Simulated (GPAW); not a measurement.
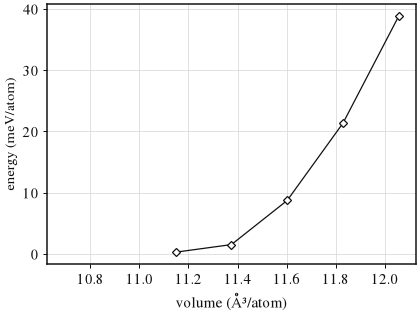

The picture above shows the energy against volume for TiO, space group Pm-3m (No. 221).

Structure:
```yaml
crystal:
  lattice:
    - [4.08667, 0.00000, 0.00000]
    - [0.00000, 4.08667, 0.00000]
    - [0.00000, 0.00000, 4.08667]
  atoms:
    - { symbol: Ti, position: [0.50000, 0.00000, 0.50000] }
    - { symbol: Ti, position: [0.00000, 0.50000, 0.50000] }
    - { symbol: Ti, position: [0.50000, 0.50000, 0.00000] }
    - { symbol: O, position: [0.00000, 0.00000, 0.50000] }
    - { symbol: O, position: [0.50000, 0.00000, 0.00000] }
    - { symbol: O, position: [0.00000, 0.50000, 0.00000] }
```

Method: PAW DFT in plane waves, on a grid or in atomic orbitals, no spin polarisation; energies at scaled volumes of the given cell, shape and fractions fixed, counted from the fit's minimum, third-order Birch-Murnaghan fit (GPAW 26.7.0). Level: r2SCAN.

| setting | value |
| --- | --- |
| k mesh | 5×5×5 |
| occupations | Fermi–Dirac |
| smearing width | 0.05 eV |
| potentials | GPAW PAW data sets (gpaw data 1.2.1) |
| wave cutoff | 800 eV |
| program settings | basis pw |

The points at volume 10.69 Å³/atom and 10.92 Å³/atom are left out of the plot. What values does the calculation give there?

```tsv
volume (Å³/atom)	energy (meV/atom)
10.69	18.37
10.92	5.69
```

Caveats: the fit and the printed pressures may not fully agree, or the minimum may lie near the end of the range.

Time and hardware: the r2SCAN equation of state behind this (6 atoms in its input) took 9.6 min on one thread of Arm Neoverse V2. The host was shared with other jobs, which can slow a run.
